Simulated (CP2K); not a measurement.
# Energy of SbAs along an even scaling of the cell

System: SbAs (R-3m, 2 atoms in the cell).
Method: Kohn-Sham DFT of a periodic cell, PBE, GTH-PBE with UZH-TZVP basis, no spin polarisation (CP2K 2026.2).

The 6 runs differ only in the geometry, by an even scaling of the cell at fixed fractional positions. The structure derives from an entry of the Crystallography Open Database.

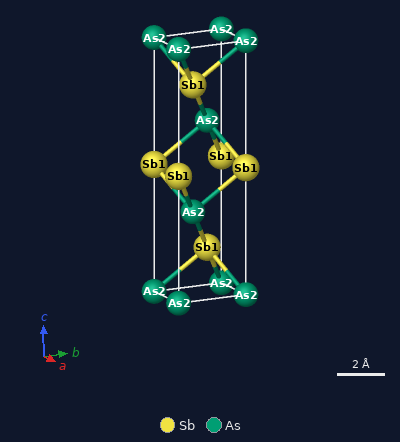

Figure 1. The structure of run 4 (ball-and-stick view of the cell 3 times as large as that of the calculation, set on its symmetry axes, seen slightly off an axis; atoms are numbered from 1 in the order of the input).

### Input of run 4
```
&GLOBAL
  PROJECT sbas_eos
  RUN_TYPE ENERGY_FORCE
  PRINT_LEVEL LOW
&END GLOBAL
&FORCE_EVAL
  METHOD QS
  STRESS_TENSOR ANALYTICAL
  &DFT
    BASIS_SET_FILE_NAME BASIS_MOLOPT_UZH
    POTENTIAL_FILE_NAME POTENTIAL_UZH
    WFN_RESTART_FILE_NAME previous-RESTART.kp
    &MGRID
      CUTOFF 450
      REL_CUTOFF 60
      NGRIDS 4
    &END MGRID
    &QS
      METHOD GPW
      EPS_DEFAULT 1.0E-10
    &END QS
    &KPOINTS
      SCHEME MONKHORST-PACK 8 8 8
      GAMMA_CENTERED T
      SYMMETRY T
      SYMMETRY_BACKEND SPGLIB
    &END KPOINTS
    &SCF
      SCF_GUESS RESTART
      EPS_SCF 1.0E-6
      MAX_SCF 100
      ADDED_MOS 10
      CHOLESKY OFF
      EPS_EIGVAL 1.0E-7
      &DIAGONALIZATION ON
        ALGORITHM STANDARD
      &END DIAGONALIZATION
      &MIXING ON
        METHOD BROYDEN_MIXING
        ALPHA 0.4
        BETA 1.5
        NBUFFER 8
      &END MIXING
      &SMEAR ON
        METHOD FERMI_DIRAC
        ELECTRONIC_TEMPERATURE 580.23
      &END SMEAR
    &END SCF
    &XC
      &XC_FUNCTIONAL
        &GGA_X_PBE
        &END GGA_X_PBE
        &GGA_C_PBE
        &END GGA_C_PBE
      &END XC_FUNCTIONAL
    &END XC
    &PRINT
      &KPOINTS ON
      &END KPOINTS
      &MULLIKEN ON
      &END MULLIKEN
      &MO ON
        ENERGIES T
        OCCUPATION_NUMBERS T
        &EACH
          QS_SCF 0
        &END EACH
        ADD_LAST NUMERIC
      &END MO
    &END PRINT
  &END DFT
  &SUBSYS
    &CELL
      A 4.3238519948 0.0000000000 0.0000000000
      B 2.4250822873 3.5797586473 0.0000000000
      C 2.4250822873 1.2863081674 3.3406710809
      PERIODIC XYZ
    &END CELL
    &COORD
      Sb  4.5870082847 2.4330334073 1.6703355404
      As  0.0000000000 0.0000000000 0.0000000000
    &END COORD
    &KIND Sb
      BASIS_SET TZVP-MOLOPT-PBE-GTH-q5
      POTENTIAL GTH-PBE-q5
    &END KIND
    &KIND As
      BASIS_SET TZVP-MOLOPT-PBE-GTH-q5
      POTENTIAL GTH-PBE-q5
    &END KIND
    &PRINT
      &ATOMIC_COORDINATES ON
      &END ATOMIC_COORDINATES
      &CELL ON
      &END CELL
      &SYMMETRY ON
      &END SYMMETRY
    &END PRINT
  &END SUBSYS
  &PRINT
    &FORCES ON
    &END FORCES
    &STRESS_TENSOR ON
    &END STRESS_TENSOR
  &END PRINT
&END FORCE_EVAL
```

Command:
```bash
OMP_NUM_THREADS=1 cp2k.psmp -i sbas_eos.inp -o sbas_eos.out
```

Lattice vectors (Å) and fractional positions of run 4:
```
   4.323852    0.000000    0.000000
   2.425082    3.579759    0.000000
   2.425082    1.286308    3.340671
Sb  0.500000  0.500000  0.500000
As  0.000000  0.000000  0.000000
```

Run 3 differs from it as follows:
```diff
-      A 4.3238519948 0.0000000000 0.0000000000
-      B 2.4250822873 3.5797586473 0.0000000000
-      C 2.4250822873 1.2863081674 3.3406710809
+      A 4.2665756879 0.0000000000 0.0000000000
+      B 2.3929582097 3.5323390420 0.0000000000
+      C 2.3929582097 1.2692689669 3.2964185713
-      Sb  4.5870082847 2.4330334073 1.6703355404
+      Sb  4.5262460536 2.4008040044 1.6482092856
```

### Results, with one run withheld

```tsv
run	volume per atom (Å³)	free energy per atom, from the lowest run given (meV)	pressure (GPa)
1	23.826	13.14	4.17
2	24.333	2.71	2.45
3	24.840	?	?
4	25.854	0.00	−1.65
5	26.361	6.95	−2.73
6	26.868	17.14	−3.70
```

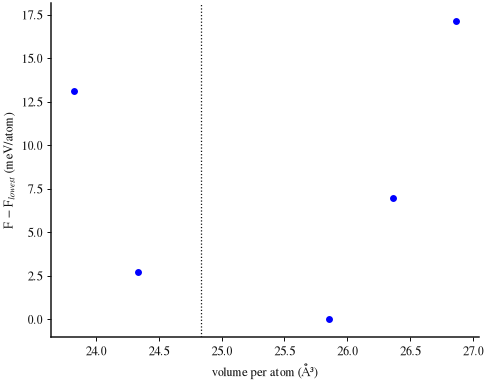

Figure 2. Free energy per atom of the runs given; the dotted line marks run 3.

What should run 3 give?

A cubic polynomial in V^(−2/3) (the Birch–Murnaghan form), fitted to the 5 runs given, misses them by under 0.01 meV per atom. With x = V^(−2/3) − 0.11572 Å⁻², it reads F = −3.1547 − 1182.4 x + 8.5892e+05 x² + 2.688e+06 x³ (meV per atom). At run 3 it gives −2.59 meV per atom, and the run itself gives −2.60. The slope of the fit gives a pressure −dF/dV of 0.93 GPa there, and the run prints 0.93 GPa. The fit has its minimum at 25.179 Å³ per atom, where V d²F/dV² gives 66.3 GPa. Cell shape and fractional positions are held, so this is the stiffness under even scaling; the relaxed bulk modulus wasn't computed.

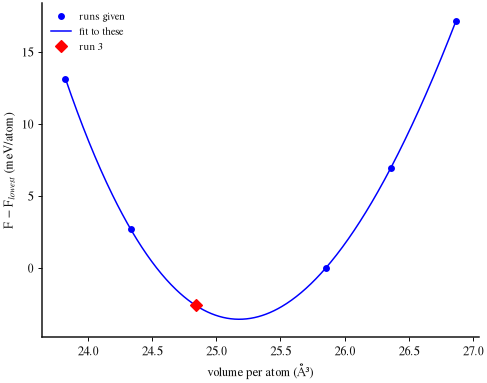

Figure 3. The fit and the withheld run.

### Some lines of the output (run 3)
```
[...]
 CELL| Volume [angstrom^3]:                                            49.680298
 CELL_REF| Volume [angstrom^3]:                                        49.680298
                        Smear method:                                FERMI_DIRAC
  Step     Update method      Time    Convergence         Total energy    Change
  Fermi energy:                                                 0.21323174063093
  Total energy:                                               -11.83609477815282
  Total energy (extrapolated to T->0):                        -11.83597645897937
 MO| E(Fermi):            0.213232 a.u.          5.802331 eV
 MO| Band gap:            0.245379 a.u.          6.677110 eV
 MO| Band gap:            0.243894 a.u.          6.636687 eV
 MO| Band gap:            0.249276 a.u.          6.783157 eV
 MO| Band gap:            0.231099 a.u.          6.288519 eV
 MO| Band gap:            0.225319 a.u.          6.131248 eV
 MO| Band gap:            0.184513 a.u.          5.020867 eV
```

Timing: 6 timed runs behind this (PBE single point; inputs of 2 atoms) took 19 to 22 s of wall time each (median 21 s), on one thread of Arm Neoverse V1. The hosts were shared with other jobs.
